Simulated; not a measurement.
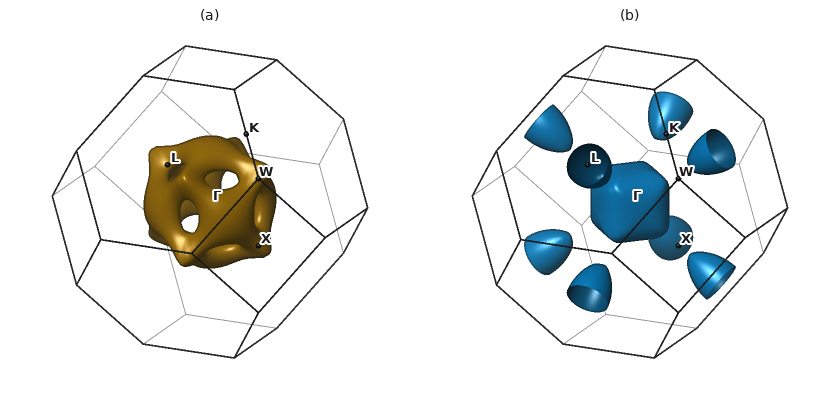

A computed Fermi surface in the first Brillouin zone. Each panel holds one band. The brighter face of a sheet looks towards empty states.

**Which lattice has this zone with these labels?**

Face-centred cubic.

**What do the sheets look like?**

Panel (a): one hole pocket in a ring or shell around Γ (5.4 % of the zone).
Panel (b): one electron pocket centred at Γ (2.5 % of the zone) and four electron pockets centred at L (each 0.72 % of the zone).
A pocket cut by a face of the zone is counted once with the part on the opposite face.
The shape of the surface of panel (a) changes its kind within 0.03 eV of this level, so small parts may appear, vanish, join or separate.

The surface was computed for TiH2 in space group Fm-3m; other compounds with the same structure and electron count can look alike.

Computed with DFT LDA, scalar-relativistic, plane waves, PAW; levels and slopes on a dense k mesh at the converged density. No spin polarisation. Mesh 34×34×34, interpolated with the band slopes. Cell and positions as given, without relaxation (residual pressure −9 GPa).

A magnetic state wasn't tried and may lie lower. Necks and pockets thinner than about two mesh steps aren't resolved, so separate pockets may in truth be joined.

Time and hardware: the run behind this (3 atoms in its input) needed 24 s of wall time on one thread of Arm Neoverse N1, with a peak memory of 0.4 GiB. Launch command: `dft run input.yaml --threads 1 --pin off --max-ram 3072MiB --backend cpu --events-out ev --progress --plain --runs-dir out`. The host was shared with other jobs. The program was a development build.
